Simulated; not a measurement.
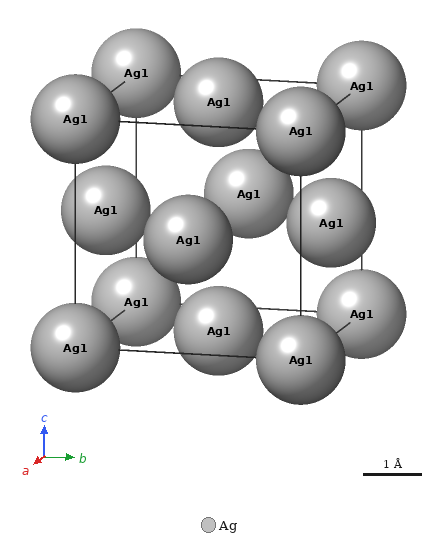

*The input geometry (spheres-only view of the cell 4 times as large as that of the calculation, set on its symmetry axes, seen slightly off an axis; atoms are numbered from 1 in the order of the input).*

Ag: band-structure calculation

Ag (Fm-3m, 1 atom in the cell), computed with DFT, LDA, PAW with the program's default frozen-core files, scalar-relativistic, no spin polarisation.

The structure derives from an entry of the Crystallography Open Database. It belongs to a series of runs on one base structure; here: PAW files in place of LAPW. Figures and captions count atoms from 1; the log counts them from 0 in places.

### Log
```
Ag: output.efg is read without spin–orbit coupling, which moves field gradients at and beside such atoms by some per cent and up to a factor of two; PAW files take it under magnetization.noncollinear and magnetization.spin_orbit
Engine: dft, aarch64-unknown-linux-gnu
Pseudopotentials: kind: paw
Pseudopotential: Ag, paw, valence charge 19, recommended cutoff 420 eV (normal), Ag.paw
Functional definition: SPW92
  exchange = slater_x
  correlation = pw_c
Crystal: 1 atoms, lattice volume = 17.057 Å³
Basis set: ecut = 420 eV, 331 PW (Γ)
Bands: 14, of which v1, the nominal top of the filled ones, is band 10 counted from 1 (9 counted from 0)
Symmetry: 48 space group operations
Space group: Fm-3m (ITA 225), of the structure as read, at distance tolerance 2.6e-5 Å
k-points: 120 of 3375
Non-local potential: Ag, projectors of the file, l = 0: 3, l = 1: 2, l = 2: 2, l = 3: 1
PAW form: soft (Blöchl's): semilocal exchange-correlation on the pseudo side does not see the compensation charge
PAW frozen core: Ag, regenerated for the run's functional, and the local potential with it (the file was generated under x = pbe(κ = 0.804, μ = 0.2195149727645171), c = pbe(β = 0.06672455060314922))
PAW one-centre angular grid: Ag, 590 points (default); XC on 64 Gauss nodes
Initial density: superposition of atomic densities (neutral atoms: chi_scale 0, normalization atom), corrected by the library's trained network
Initial wavefunctions: pseudopotential atomic-orbital guess
Functional: x = slater, c = lda
SCF iter   1: F=—  HF=-7458.134396 eV  |F-HF|=—  |Δ(HF+E_count)|=         —  Δρ=1.43e-2  dr2=2.97e-2  ethr=1.77e-3  ⟨swp⟩=4.6  Hψ=8506  notcnv=0
preconditioner: auto → none  [metal: Δε(μ)=0.026 eV  Ē_g=16.040 eV  σ=0.050 eV  W_gap=0.13  n_scr=8 (ndim 8)  ℏωp=29.8 eV  f_vac=0.000  D(μ)=0.42/eV (n_scr^D=0)  sad-step TF]
SCF iter   2: F=—  HF=-7458.125973 eV  |F-HF|=—  |Δ(HF+E_count)|=   8.42e-3  Δρ=4.48e-3  dr2=2.26e-3  ethr=1.56e-4  ⟨swp⟩=2.4  Hψ=3310  notcnv=0  defer=31
SCF iter   3: F=—  HF=-7458.125237 eV  |F-HF|=—  |Δ(HF+E_count)|=   7.36e-4  Δρ=1.39e-3  dr2=7.86e-5  ethr=1.19e-5  ⟨swp⟩=2.4  Hψ=2255  notcnv=0  defer=31
SCF iter   4: F=—  HF=-7458.125223 eV  |F-HF|=—  |Δ(HF+E_count)|=   1.44e-5  Δρ=1.71e-4  dr2=1.35e-6  ethr=4.14e-7  ⟨swp⟩=2.7  Hψ=2784  notcnv=0  defer=31
iter 5 did not close the SCF: its close was put off for the readings that it lacked (scf_convergence_deferred on its scf_iter line)
SCF iter   5: F=-7458.125223 eV  HF=-7458.125223 eV  |F-HF|=4.42e-9  |Δ(HF+E_count)|=   4.74e-7  Δρ=1.04e-5  dr2=9.07e-9  ethr=7.10e-9  ⟨swp⟩=2.9  Hψ=2780  notcnv=0  defer=31
SCF iter   6: F=-7458.125223 eV  HF=-7458.125223 eV  |F-HF|=1.53e-10  |Δ(HF+E_count)|=   1.42e-9  Δρ=1.12e-6  dr2=1.78e-10  ethr=4.78e-11  ⟨swp⟩=4.9  Hψ=8344  notcnv=0
SCF 1 converged in 6 iterations: F = -7458.125223 eV  dr2 = 1.78e-10
  greatest PAW one-centre occupation: 1.002 electrons in one spin orbital (limit 2), on the Ag atom at site 0 (counted from 0), in its partial waves of l = 0
```

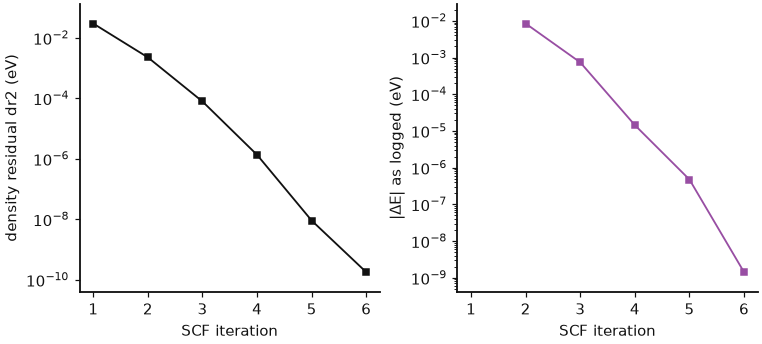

*Convergence of the self-consistent field: density residual dr2 and size of the energy change against the SCF iteration.*

The residual falls at every step.

```
NSCF: frozen V_eff on 99 k-points
SCF converged after 6 iterations
Free energy (F): -7458.125223 eV
Harris-Foulkes:  -7458.125223 eV  (|F-HF|=1.53e-10)
Internal energy: -7458.121842 eV  (E = F + TS)
E sigma→0 (E₀):  -7458.123533 eV
Entropy (-TS):   -0.003381 eV (-3.381 meV/atom)
Fermi energy:    17.062436 eV
--- Per-component energies (eV) ---
  E_band       = -240.481202
  E_kinetic    = 527.261222
  E_local      = -2198.126809  (includes V_loc(G=0)·N_el)
  E_nonlocal   = 86.400546
  E_hartree    = 995.787476
  E_xc         = -183.684434
  E_vxc        = -234.608014  (∫ρ·V_xc dr)
  E_paw        = -3770.161661  (= ΣΔE_a)
  E_vpaw       = -412.984220  (= ΣTr[D̂ρ^β])
  E_aug_tail   = 0.000272  (compensation charges beyond the density's cutoff)
  E_ewald      = -2916.323262
  E_core_change = 0.724807  (= ΣΔE_core)
  E_smearing   = -0.003381  (= −TS)
  E_closure    = 0.000000  (closes the sum)
  Σ components = -7458.125223   (vs F -7458.125223, Δ=0.00e0)
--- Forces (eV/Å), atoms counted from 1 ---
  atom   1  Ag    -0.00000000     0.00000000    -0.00000000
  max |Σ_I F_I| component: 1.85e-32 eV/Å
--- Stress (GPa, compression-positive) ---
       -7.452290      -0.000000       0.000000
        0.000000      -7.452290       0.000000
        0.000000      -0.000000      -7.452290
  P = ⅓ Tr σ = -7.4523 GPa (-74.523 kbar)
--- PAW observables at the nuclei: V_zz in 10²¹ V/m², potentials from the cell's mean, atoms counted from 1 ---
  atom   1  Ag V_zz =    -0.000000   η = 0.0000   by run symmetry: forbidden
            electrostatic potential = -7482.873055 V   contact ρ = 944551.174068 e/Å³
--- Band table (eV; the first three rows and the last of 120) ---
  k-point 0: bands = ["-74.8132", "-38.2677", "-38.2677", "-38.2677", "9.0777", "12.1862", "12.1862", "12.1862", "13.2428", "13.2428", "32.8385", "36.3357", "36.3357", "36.3357"]
  k-point 1: bands = ["-74.8124", "-38.2749", "-38.2688", "-38.2688", "9.2170", "12.1538", "12.2252", "12.2252", "13.2280", "13.2280", "32.8637", "35.2534", "36.3985", "36.3985"]
  k-point 2: bands = ["-74.8104", "-38.2953", "-38.2719", "-38.2719", "9.6122", "12.0886", "12.3188", "12.3188", "13.2069", "13.2069", "32.1970", "33.8765", "36.5376", "36.5376"]
  k-point 119: bands = ["-74.7904", "-38.3825", "-38.3751", "-38.3304", "11.2982", "11.7499", "12.0684", "13.2556", "14.2254", "22.4846", "22.5119", "24.0993", "25.6939", "38.4214"]
--- Löwdin populations: 1 site ---
  site symbol       q [e]
     0     Ag     18.8668
  spilling = 0.007008 (of n_electrons = 19.000000)
--- Bader charges: 1 site ---
  site symbol  charge [e]  shift [e]
     0     Ag      0.0000     0.0000
  estimated error of the sums over rays = 4.6e-7 e
```

### File bader_charges.tsv
```
# site	symbol	x_ang	y_ang	z_ang	partial_charge_e	electrons	volume_ang3	relative_density_drop	shared_charge_e	partial_wave_shift_e
# quadrature_error_electrons = 4.6e-7
0	Ag	0.0000	0.0000	0.0000	0.00000	47.00000	17.06	-	0.00000	0.00000
```

### File dos.tsv
```
# E-E_F[eV]	g_bin_mean(E)[states/eV]	N(E)
# format = dft-dos/2
# fermi_ev = 17.062436
# fermi_mp_grid = 15 15 15
# fermi_mp_shift = 0 0 0
# tetrahedron_fermi_ev = 16.976613
# g_bin_mean(E): the states in a bin one row spacing wide, centred on E, divided by that spacing. States that the method places at a single energy (under output.dos.method: tetrahedron, those of a tetrahedron whose four corners have one energy) are counted whole in the row whose bin holds that energy (on the edge of two bins, in the lower row). The sum of g_bin_mean over a run of rows, times the row spacing, is the number of states from half a spacing under the first of them to half a spacing over the last (a plain sum, not the trapezoid rule).
-14.000000	0.000000e0	8.000000e0
-13.800000	0.000000e0	8.000000e0
-13.600000	0.000000e0	8.000000e0
-13.400000	0.000000e0	8.000000e0
-13.200000	0.000000e0	8.000000e0
-13.000000	0.000000e0	8.000000e0
-12.800000	0.000000e0	8.000000e0
-12.600000	0.000000e0	8.000000e0
-12.400000	0.000000e0	8.000000e0
-12.200000	0.000000e0	8.000000e0
-12.000000	0.000000e0	8.000000e0
-11.800000	0.000000e0	8.000000e0
-11.600000	0.000000e0	8.000000e0
-11.400000	0.000000e0	8.000000e0
-11.200000	0.000000e0	8.000000e0
-11.000000	0.000000e0	8.000000e0
-10.800000	0.000000e0	8.000000e0
-10.600000	0.000000e0	8.000000e0
-10.400000	0.000000e0	8.000000e0
-10.200000	0.000000e0	8.000000e0
-10.000000	0.000000e0	8.000000e0
-9.800000	0.000000e0	8.000000e0
-9.600000	0.000000e0	8.000000e0
-9.400000	0.000000e0	8.000000e0
-9.200000	0.000000e0	8.000000e0
-9.000000	0.000000e0	8.000000e0
-8.800000	0.000000e0	8.000000e0
-8.600000	0.000000e0	8.000000e0
-8.400000	0.000000e0	8.000000e0
-8.200000	0.000000e0	8.000000e0
-8.000000	2.000077e-3	8.000000e0
-7.800000	3.472033e-2	8.003350e0
-7.600000	5.876434e-2	8.012633e0
-7.400000	7.668614e-2	8.026274e0
-7.200000	9.780960e-2	8.043669e0
-7.000000	1.208367e-1	8.065433e0
-6.800000	1.524487e-1	8.092482e0
-6.600000	2.057569e-1	8.126964e0
-6.400000	1.146268e0	8.228190e0
-6.200000	2.277934e0	8.580937e0
-6.000000	3.571460e0	9.178923e0
-5.800000	2.942930e0	9.848169e0
-5.600000	2.140630e0	1.037666e1
-5.400000	2.274423e0	1.077056e1
-5.200000	2.602579e0	1.128082e1
-5.000000	2.442915e0	1.176788e1
-4.800000	2.966577e0	1.228481e1
-4.600000	4.643775e0	1.317937e1
-4.400000	2.309367e0	1.382260e1
-4.200000	2.721876e0	1.427119e1
-4.000000	3.052511e0	1.485844e1
-3.800000	3.179782e0	1.548967e1
-3.600000	2.601889e0	1.606732e1
-3.400000	2.533590e0	1.657945e1
-3.200000	3.156915e0	1.710716e1
-3.000000	3.723627e0	1.794936e1
-2.800000	8.028360e-1	1.834573e1
-2.600000	2.308498e-1	1.839105e1
-2.400000	2.382752e-1	1.843810e1
-2.200000	2.220023e-1	1.848460e1
-2.000000	2.187075e-1	1.852818e1
-1.800000	2.239161e-1	1.857238e1
-1.600000	2.307057e-1	1.861782e1
-1.400000	2.380772e-1	1.866469e1
-1.200000	2.387275e-1	1.871273e1
-1.000000	2.399208e-1	1.876027e1
-0.800000	2.498849e-1	1.880901e1
-0.600000	2.649047e-1	1.886059e1
-0.400000	2.718779e-1	1.891451e1
-0.200000	2.717510e-1	1.896886e1
0.000000	2.769334e-1	1.902376e1
0.200000	2.731658e-1	1.907898e1
0.400000	2.680383e-1	1.913301e1
0.600000	2.665155e-1	1.918638e1
0.800000	2.663923e-1	1.923967e1
1.000000	2.670041e-1	1.929298e1
1.200000	2.700897e-1	1.934662e1
1.400000	2.705504e-1	1.940095e1
1.600000	2.743037e-1	1.945510e1
1.800000	2.613350e-1	1.950895e1
2.000000	2.523731e-1	1.956058e1
2.200000	2.360132e-1	1.960941e1
2.400000	2.233685e-1	1.965525e1
2.600000	2.195691e-1	1.969930e1
2.800000	2.147361e-1	1.974265e1
3.000000	2.121406e-1	1.978585e1
3.200000	1.836656e-1	1.982563e1
3.400000	1.667491e-1	1.986017e1
3.600000	2.472103e-1	1.989788e1
3.800000	3.211823e-1	1.996016e1
4.000000	3.290315e-1	2.002225e1
4.200000	3.177946e-1	2.008889e1
4.400000	2.954045e-1	2.015183e1
4.600000	2.708012e-1	2.020559e1
4.800000	3.230012e-1	2.026352e1
5.000000	3.560341e-1	2.033383e1
5.200000	3.153385e-1	2.040049e1
5.400000	3.210068e-1	2.046316e1
5.600000	3.233271e-1	2.052925e1
5.800000	2.864682e-1	2.058993e1
6.000000	2.720460e-1	2.064538e1
6.200000	2.705603e-1	2.069936e1
6.400000	3.027484e-1	2.075510e1
6.600000	3.421168e-1	2.081922e1
6.800000	3.757909e-1	2.089382e1
7.000000	3.518982e-1	2.096319e1
7.200000	3.863033e-1	2.103885e1
7.400000	4.330333e-1	2.112103e1
7.600000	4.254564e-1	2.120806e1
7.800000	4.289537e-1	2.129248e1
8.000000	4.318154e-1	2.137945e1
```

### File rho_z.tsv
```
# z_ang	rho[e/angstrom^3]
# format = dft-planar-average/11
# lattice	0.000000000	2.043100000	2.043100000
# lattice	2.043100000	0.000000000	2.043100000
# lattice	2.043100000	2.043100000	0.000000000
# sites	1
# site	47	0.000000000	0.000000000	0.000000000
0.000000	2.624225e0
0.144469	2.500397e0
0.288938	2.164061e0
0.433407	1.703915e0
0.577876	1.225578e0
0.722345	8.158667e-1
0.866814	5.207064e-1
1.011283	3.420189e-1
1.155752	2.498661e-1
1.300221	2.074124e-1
1.444690	1.945715e-1
1.589159	2.074124e-1
1.733628	2.498661e-1
1.878097	3.420189e-1
2.022566	5.207064e-1
2.167035	8.158667e-1
2.311504	1.225578e0
2.455973	1.703915e0
2.600442	2.164061e0
2.744911	2.500397e0
```

### File v_z.tsv
```
# z_ang	v_es[eV]	v_tot[eV]
# format = dft-planar-average/11
# xc	lda
# density_cutoff_ev	1680
# datasets	Ag=:simpson_from_first_knot:soft:shift=-2132924
# lattice	0.000000000	2.043100000	2.043100000
# lattice	2.043100000	0.000000000	2.043100000
# lattice	2.043100000	2.043100000	0.000000000
# sites	1
# site	47	0.000000000	0.000000000	0.000000000
0.000000	4.421556e0	-1.078359e1
0.144469	4.731302e0	-1.033151e1
0.288938	5.635329e0	-9.017188e0
0.433407	7.058522e0	-6.960946e0
0.577876	8.886695e0	-4.340390e0
0.722345	1.097407e1	-1.375172e0
0.866814	1.315519e1	1.686783e0
1.011283	1.522329e1	4.549499e0
1.155752	1.689618e1	6.847298e0
1.300221	1.788265e1	8.228991e0
1.444690	1.816710e1	8.648075e0
1.589159	1.788265e1	8.228991e0
1.733628	1.689618e1	6.847298e0
1.878097	1.522329e1	4.549499e0
2.022566	1.315519e1	1.686783e0
2.167035	1.097407e1	-1.375172e0
2.311504	8.886695e0	-4.340390e0
2.455973	7.058522e0	-6.960946e0
2.600442	5.635329e0	-9.017188e0
2.744911	4.731302e0	-1.033151e1
```

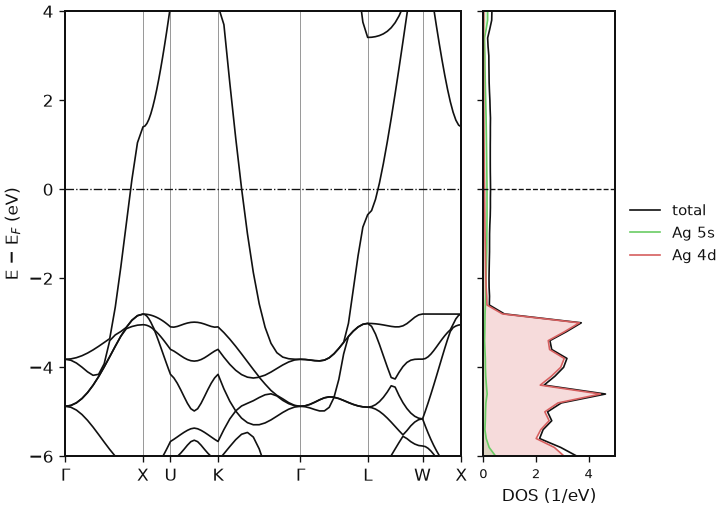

*Band structure along Γ–X–U–K–Γ–L–W–X and density of states (projected on Löwdin-orthogonalised atomic shells), with energies from the Fermi level.*

Bands cross the Fermi level: a metal at this level of theory.

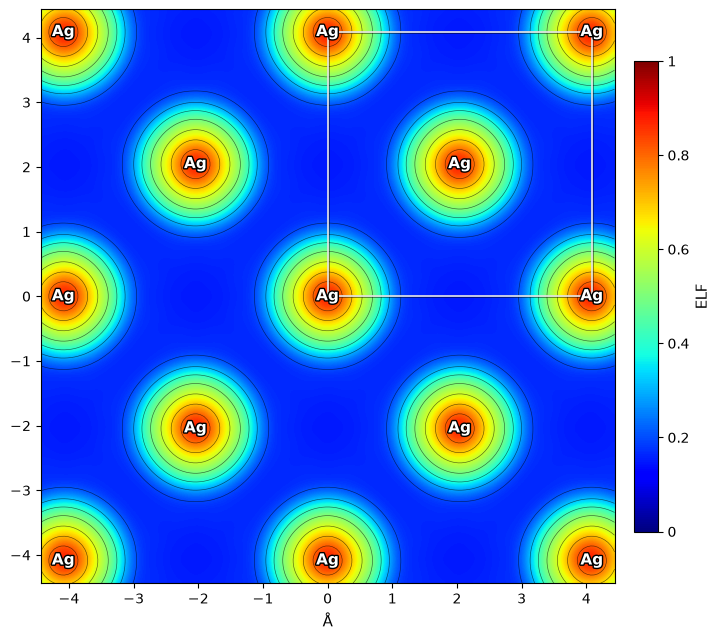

*ELF on the (001) plane of the conventional cell.*

The section cuts through Ag sites. Ag–Ag (2.89 Å): the ELF is about 0.15 at the midpoint; no shared electron pair. The strong features right at Ag lie inside the PAW spheres (semicore, d or f shells) and say nothing about bonding. The fields are those of the smooth PAW valence density.

This output came from the following input.

### Input file
```yaml
crystal:
  lattice:
    - [0.0, 2.0431, 2.0431]
    - [2.0431, 0.0, 2.0431]
    - [2.0431, 2.0431, 0.0]
  atoms:
    - { symbol: Ag, position: [0.0, 0.0, 0.0] }
kpoints:
  mp_grid: { grid: [15, 15, 15] }
  band_path:
    path:
      - [0.0, 0.0, 0.0]
      - [0.5, 0.0, 0.5]
      - [0.625, 0.25, 0.625]
      - [0.375, 0.375, 0.75]
      - [0.0, 0.0, 0.0]
      - [0.5, 0.5, 0.5]
      - [0.5, 0.25, 0.75]
      - [0.5, 0.0, 0.5]
    npoints: 14
scf:
  occupations: { method: fermi_dirac, width: 0.05 }
hamiltonian:
  xc: lda
  pseudopotentials: { kind: paw }
output:
  forces: true
  stress: true
  eigenvalues: true
  efg: { contact_densities: true }
  populations: true
  bader: true
  dos: { projected: true, de: 0.2, e_range: [-14, 8] }
  write_density: true
  write_potential: true
  elf: true
  volumetric_format: npy
```

Run as:
```bash
dft run input.yaml --threads 1 --pin off --max-ram 3072MiB --backend cpu --events-out ev --progress --plain --runs-dir out
```

### Results in brief

| quantity | value |
| --- | --- |
| outcome | converged |
| space group (tolerance 0.01 Å) | Fm-3m (225) |
| electrons treated | 19 |
| free energy | −7458.1252 eV |
| Fermi energy | 17.062 eV |
| pressure | −7.45 GPa |
| field gradient V_zz (10²¹ V/m²) | zero at all sites |
| electronic character | metal |
| largest force (length of the vector) | under 0.001 eV/Å |
| hardware | 1 thread of Arm Neoverse V1, 24 GiB of memory available, shared host |
| wall time | 5 s |
| peak memory | 0.33 GiB |

### Remarks

Warnings of the run: the field gradients leave out spin–orbit coupling. The cell is under a tension of 7.5 GPa at this level, so it is not at its volume of zero pressure.
